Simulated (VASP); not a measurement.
# Run report: AlP, geometry relaxation (part 1 of 2)

- system: AlP (P6₃mc, 4 atoms in the cell)
- method: Kohn-Sham DFT of a periodic cell, PBE, VASP PAW PBE potentials, recommended, no spin polarisation (VASP 6.6.1)

The structure derives from a Materials Project entry.

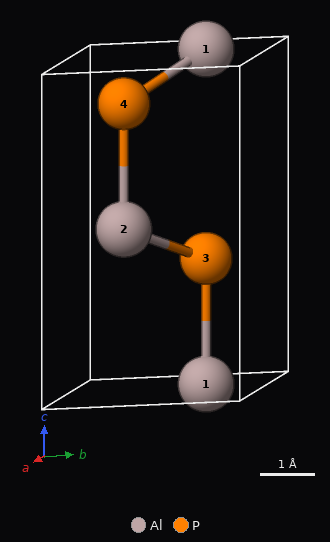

The input geometry (ball-and-stick view of the cell of the calculation, seen slightly off an axis; atoms are numbered from 1 in the order of the input). Near neighbours in the crystal (not all of them lie inside the picture): Al has 4 P at 2.37 to 2.38 Å; P has 4 Al at 2.37 to 2.38 Å.

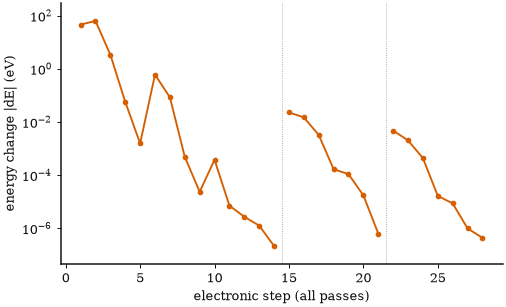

Convergence of the self-consistent field: energy change |dE| against the electronic step. Each stretch between dotted lines is the SCF of one geometry step of a relaxation. The 3 ionic steps take 7 to 14 electronic steps each. The density is held fixed in the first few steps, and dE rises again when its update begins.

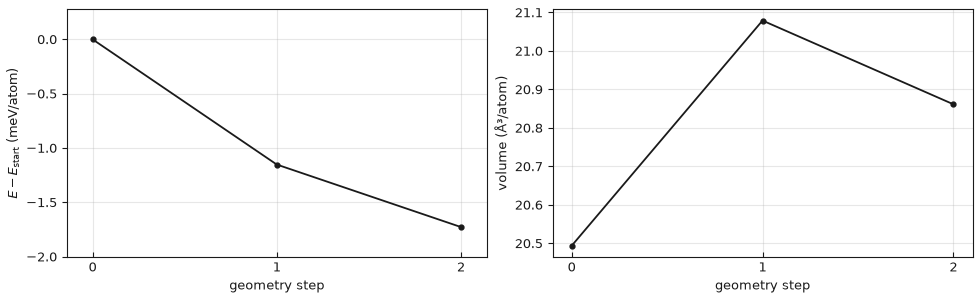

Progress of the relaxation, step by step (steps are counted from 0).

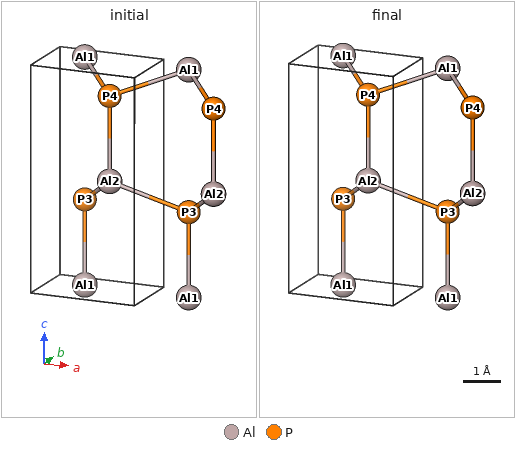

Before (left) and after (right) the relaxation, at one scale (ball-and-stick view of the cell of the calculation, repeated 2 × 1 × 1, seen slightly off an axis). After 2 geometry steps the energy has fallen by 1.7 meV per atom. The largest force component goes from 0.0011 to 0.0017 eV/Å. The atoms keep their places relative to the cell (all moves are under 0.005 Å). The volume changes by +1.8 %, with a = b 3.863 → 3.886 Å (+0.6 %), c 6.341 → 6.380 Å (+0.6 %). Distances before and after: Al1–P3 2.377 → 2.391 Å, Al1–P4 2.368 → 2.382 Å. The space group stays P6_3mc (No. 186). (Atoms are counted from 1 in the order of the input.)

These pictures come from the run below.

### INCAR
```
SYSTEM = AlP
ALGO = Normal
EDIFF = 1E-6
EDIFFG = -0.005
ENCUT = 600
GGA = PE
IBRION = 2
ISIF = 3
ISMEAR = 0
LASPH = .True.
LCHARG = .False.
LREAL = .False.
LWAVE = .False.
NELM = 100
NSW = 100
PREC = Accurate
SIGMA = 0.02
```

### KPOINTS
```
k-points
0
Gamma
  12 12 4
  0 0 0
```

### POSCAR
```
AlP
1.0
    3.8634827889      0.0000000000      0.0000000000
   -1.9317413945      3.3458742423      0.0000000000
    0.0000000000      0.0000000000      6.3414431500
Al P
2 2
Direct
    0.3333333300      0.6666666700      0.0000690000
    0.6666666700      0.3333333300      0.5000690000
    0.3333333300      0.6666666700      0.3749310000
    0.6666666700      0.3333333300      0.8749310000
```

Launched with:
```bash
cat potpaw_PBE.64/Al/POTCAR potpaw_PBE.64/P/POTCAR > POTCAR
mpirun -np 1 vasp_std > vasp.out
```

### OSZICAR
```
N       E                     dE             d eps       ncg     rms          rms(c)
DAV:   1     0.466891630939E+02    0.46689E+02   -0.67006E+03  1368   0.122E+03
DAV:   2    -0.179429461408E+02   -0.64632E+02   -0.60221E+02  2028   0.160E+02
DAV:   3    -0.213727081972E+02   -0.34298E+01   -0.34075E+01  1780   0.382E+01
DAV:   4    -0.214304598469E+02   -0.57752E-01   -0.57620E-01  1688   0.607E+00
DAV:   5    -0.214320370833E+02   -0.15772E-02   -0.15771E-02  1764   0.969E-01    0.634E+00
DAV:   6    -0.208182985717E+02    0.61374E+00   -0.10979E+00  1528   0.534E+00    0.412E+00
DAV:   7    -0.207326752207E+02    0.85623E-01   -0.42784E-01  1656   0.344E+00    0.181E+00
DAV:   8    -0.207331702617E+02   -0.49504E-03   -0.32248E-02  1512   0.112E+00    0.261E-01
DAV:   9    -0.207331941110E+02   -0.23849E-04   -0.12729E-03  1720   0.261E-01    0.110E-01
DAV:  10    -0.207335766745E+02   -0.38256E-03   -0.55569E-04  1448   0.170E-01    0.282E-02
DAV:  11    -0.207335695213E+02    0.71531E-05   -0.40320E-05  1760   0.369E-02    0.209E-02
DAV:  12    -0.207335722578E+02   -0.27364E-05   -0.35822E-06  1524   0.138E-02    0.129E-02
DAV:  13    -0.207335735275E+02   -0.12697E-05   -0.18430E-06  1232   0.911E-03    0.159E-03
DAV:  14    -0.207335737449E+02   -0.21749E-06   -0.50740E-07   808   0.433E-03
   1 F= -.20733574E+02 E0= -.20733574E+02  d E =-.207336E+02
       N       E                     dE             d eps       ncg     rms          rms(c)
DAV:   1    -0.207568063721E+02   -0.23233E-01   -0.41041E-01  1568   0.394E+00    0.758E-01
DAV:   2    -0.207417863304E+02    0.15020E-01   -0.28589E-02  1524   0.101E+00    0.416E-01
DAV:   3    -0.207384799763E+02    0.33064E-02   -0.12462E-02  1520   0.582E-01    0.119E-01
DAV:   4    -0.207383108398E+02    0.16914E-03   -0.49817E-04  1616   0.144E-01    0.973E-02
DAV:   5    -0.207382007132E+02    0.11013E-03   -0.72120E-05  1552   0.540E-02    0.490E-02
DAV:   6    -0.207381832050E+02    0.17508E-04   -0.22766E-05  1552   0.279E-02    0.873E-03
DAV:   7    -0.207381825651E+02    0.63989E-06   -0.24914E-06  1440   0.103E-02
   2 F= -.20738183E+02 E0= -.20738183E+02  d E =-.460882E-02
       N       E                     dE             d eps       ncg     rms          rms(c)
DAV:   1    -0.207429930049E+02   -0.48098E-02   -0.56527E-02  1552   0.148E+00    0.282E-01
DAV:   2    -0.207409489435E+02    0.20441E-02   -0.38676E-03  1540   0.374E-01    0.155E-01
DAV:   3    -0.207405074712E+02    0.44147E-03   -0.16941E-03  1512   0.215E-01    0.470E-02
DAV:   4    -0.207404908033E+02    0.16668E-04   -0.65218E-05  1620   0.525E-02    0.391E-02
DAV:   5    -0.207404820647E+02    0.87386E-05   -0.94723E-06  1560   0.197E-02    0.189E-02
DAV:   6    -0.207404830658E+02   -0.10011E-05   -0.31984E-06  1396   0.105E-02    0.283E-03
DAV:   7    -0.207404835062E+02   -0.44044E-06   -0.27737E-07   744   0.375E-03
   3 F= -.20740484E+02 E0= -.20740484E+02  d E =-.690976E-02
```

### Parts of OUTCAR
```
SYSTEM = AlP
   EDIFF = 1E-6
   EDIFFG = -0.005
   ENCUT = 600
   GGA = PE
   IBRION = 2
   ISIF = 3
   ISMEAR = 0
   LASPH = .True.
   LREAL = .False.
   NELM = 100
   NSW = 100
   PREC = Accurate

 ion  position               nearest neighbor table
   1  0.333  0.667  0.000-   4 2.37   4 2.37   4 2.37   3 2.38
   2  0.667  0.333  0.500-   3 2.37   3 2.37   3 2.37   4 2.38
   3  0.333  0.667  0.375-   2 2.37   2 2.37   2 2.37   1 2.38
   4  0.667  0.333  0.875-   1 2.37   1 2.37   1 2.37   2 2.38

  LATTYP: Found a hexagonal cell.
 ALAT       =     3.8634827889
 C/A-ratio  =     1.6413799405

  Lattice vectors:

 A1 = (   3.8634827889,   0.0000000000,   0.0000000000)
 A2 = (  -1.9317413945,   3.3458742423,   0.0000000000)
 A3 = (   0.0000000000,   0.0000000000,   6.3414431500)

Analysis of symmetry for initial positions (statically):
=====================================================================
 Subroutine PRICEL returns:
 Original cell was already a primitive cell.

 Routine SETGRP: Setting up the symmetry group for a
 hexagonal supercell.

 Subroutine GETGRP returns: Found 12 space group operations
 (whereof  6 operations were pure point group operations)
 out of a pool of 24 trial point group operations.

The static configuration has the point symmetry C_3v.
 The point group associated with its full space group is C_6v.

Analysis of symmetry for dynamics (positions and initial velocities):
=====================================================================
 Subroutine PRICEL returns:
 Original cell was already a primitive cell.

 Routine SETGRP: Setting up the symmetry group for a
 hexagonal supercell.

 Subroutine GETGRP returns: Found 12 space group operations
 (whereof  6 operations were pure point group operations)
 out of a pool of 24 trial point group operations.

The dynamic configuration has the point symmetry C_3v.
 The point group associated with its full space group is C_6v.

 Subroutine INISYM returns: Found 12 space group operations
 (whereof  6 operations are pure point group operations),
 and found     1 'primitive' translations

----------------------------------------------------------------------------------------

                                     Primitive cell

  volume of cell :      81.9741

  direct lattice vectors                    reciprocal lattice vectors
     3.863482789  0.000000000  0.000000000     0.258833818  0.149437774  0.000000000
    -1.931741394  3.345874242  0.000000000     0.000000000  0.298875549  0.000000000
     0.000000000  0.000000000  6.341443150     0.000000000  0.000000000  0.157692812

  length of vectors
     3.863482789  3.863482789  6.341443150     0.298875549  0.298875549  0.157692812

  position of ions in fractional coordinates (direct lattice)
     0.333333330  0.666666670  0.000069000
     0.666666670  0.333333330  0.500069000
     0.333333330  0.666666670  0.374931000
     0.666666670  0.333333330  0.874931000

  ion indices of the primitive-cell ions
   primitive index   ion index
                 1           1
                 2           2
                 3           3
                 4           4

----------------------------------------------------------------------------------------

 KPOINTS: k-points

Automatic generation of k-mesh.
 Grid dimensions read from file:
 generate k-points for:   12   12    4

 Generating k-lattice:

  Cartesian coordinates                     Fractional coordinates (reciprocal lattice)
     0.021569485  0.012453148  0.000000000     0.083333333  0.000000000  0.000000000
     0.000000000  0.024906296  0.000000000     0.000000000  0.083333333  0.000000000
     0.000000000  0.000000000  0.039423203     0.000000000  0.000000000  0.250000000

  Length of vectors
     0.024906296  0.024906296  0.039423203

  Shift w.r.t. Gamma in fractional coordinates (k-lattice)
     0.000000000  0.000000000  0.000000000

 Subroutine IBZKPT returns following result:
 ===========================================

 Found     57 irreducible k-points:

 Following reciprocal coordinates:
            Coordinates               Weight
  0.000000  0.000000  0.000000      1.000000
  0.083333 -0.000000  0.000000      6.000000
  0.166667  0.000000  0.000000      6.000000
  0.250000 -0.000000  0.000000      6.000000
  0.333333 -0.000000  0.000000      6.000000
  0.416667 -0.000000  0.000000      6.000000
  0.500000 -0.000000  0.000000      3.000000
  0.083333  0.083333  0.000000      6.000000
  0.166667  0.083333  0.000000     12.000000
  0.250000  0.083333  0.000000     12.000000
  0.333333  0.083333  0.000000     12.000000
  0.416667  0.083333  0.000000     12.000000
  0.166667  0.166667  0.000000      6.000000
  0.250000  0.166667  0.000000     12.000000
  0.333333  0.166667  0.000000     12.000000
  0.416667  0.166667  0.000000      6.000000
  0.250000  0.250000  0.000000      6.000000
  0.333333  0.250000  0.000000     12.000000
  0.333333  0.333333  0.000000      2.000000
  0.000000  0.000000  0.250000      2.000000
  0.083333 -0.000000  0.250000     12.000000
  0.166667  0.000000  0.250000     12.000000
  0.250000 -0.000000  0.250000     12.000000
  0.333333 -0.000000  0.250000     12.000000
 [... further k-points ...]
   k-points           NKPTS =     57   k-points in BZ     NKDIM =     57   number of bands    NBANDS=     12
   number of dos      NEDOS =    301   number of ions     NIONS =      4
   total plane-waves  NPLWV =  55296
   dimension x,y,z NGX =    32 NGY =   32 NGZ =   54
   dimension x,y,z NGXF=    64 NGYF=   64 NGZF=  108
   ions per type =               2   2
   NGX,Y,Z   is equivalent  to a cutoff of  13.77, 13.77, 14.16 a.u.
   NGXF,Y,Z  is equivalent  to a cutoff of  27.54, 27.54, 28.31 a.u.
 SYSTEM =  AlP
   PREC   = accura    normal or accurate (medium, high low for compatibility)
   ISTART =      0    job   : 0-new  1-cont  2-samecut
   ICHARG =      2    charge: 1-file 2-atom 10-const
   ISPIN  =      1    spin polarized calculation?
   LNONCOLLINEAR =      F non collinear calculations
   LSORBIT =      F    spin-orbit coupling
   LASPH  =      T    aspherical Exc in radial PAW
   ENCUT  =  600.0 eV  44.10 Ry    6.64 a.u.   7.72  7.72 12.67*2*pi/ulx,y,z
   NELM   =    100;   NELMIN=  2; NELMDL= -5     # of ELM steps
   EDIFF  = 0.1E-05   stopping-criterion for ELM
   LREAL  =      F    real-space projection
   EDIFFG = -.5E-02   stopping-criterion for IOM
   NSW    =    100    number of steps for IOM
   IBRION =      2    ionic relax: 0-MD 1-quasi-New 2-CG
   NFREE  =      1    steps in history (QN), initial steepest desc. (CG)
   ISIF   =      3    stress and relaxation
   ISYM   =      2    0-nonsym 1-usesym 2-fastsym
   POTIM  = 0.5000    time-step for ionic-motion
   TEBEG  =    0.0;   TEEND  =   0.0 temperature during run
   PSTRESS=    0.0 pullay stress
   NELECT =      16.0000    total number of electrons
   NUPDOWN=      -1.0000    fix difference up-down
   EMIN   =  10.00;   EMAX   =-10.00  energy-range for DOS
   EFERMI =   0.00;   METHOD = LEGACY
   ISMEAR =     0;   SIGMA  =   0.02  broadening in eV -4-tet -1-fermi 0-gaus
   EFERMI_NEDOS =   21; number of points for ismear=-14 and -15
   IALGO  =     38    algorithm
   IMIX   =      4    mixing-type and parameters
     AMIX     =   0.40;   BMIX     =  1.00
     AMIX_MAG =   1.60;   BMIX_MAG =  1.00
  volume/ion in A,a.u.               =      20.49       138.30
  Fermi-wavevector in a.u.,A,eV,Ry     =   0.949633  1.794547 12.269780  0.901803
  Thomas-Fermi vector in A             =   2.077935
   LORBIT       =      0    0 simple, 1 ext, 2 COOP (PROOUT), +10 PAW based schemes
   GGA     = PE    functional components
   LHFCALC =     F    Hartree Fock is set to
   AEXX    =    0.0000 exact exchange contribution
   IVDW    =     0    specifies the selected vdW correction
   LEPSILON=     F    determine dielectric tensor
   LRPA    =     F    only Hartree local field effects (RPA)
 conjugate gradient relaxation of ions
 non-spin polarized calculation
 Gauss-broadening in eV      SIGMA  =   0.02
  energy-cutoff  :      600.00
  volume of cell :       81.97
 maximum number of plane-waves:      2774
 NGX is ok and might be reduce to    32
   NGX = 15   NGY = 15   NGZ = 25
```

Cost: the PBE cell relaxation behind this (4 atoms in its input) needed 54 s of wall time on one MPI rank of Intel Xeon 6975P-C (Granite Rapids). The host was shared with other jobs, which can slow a run.
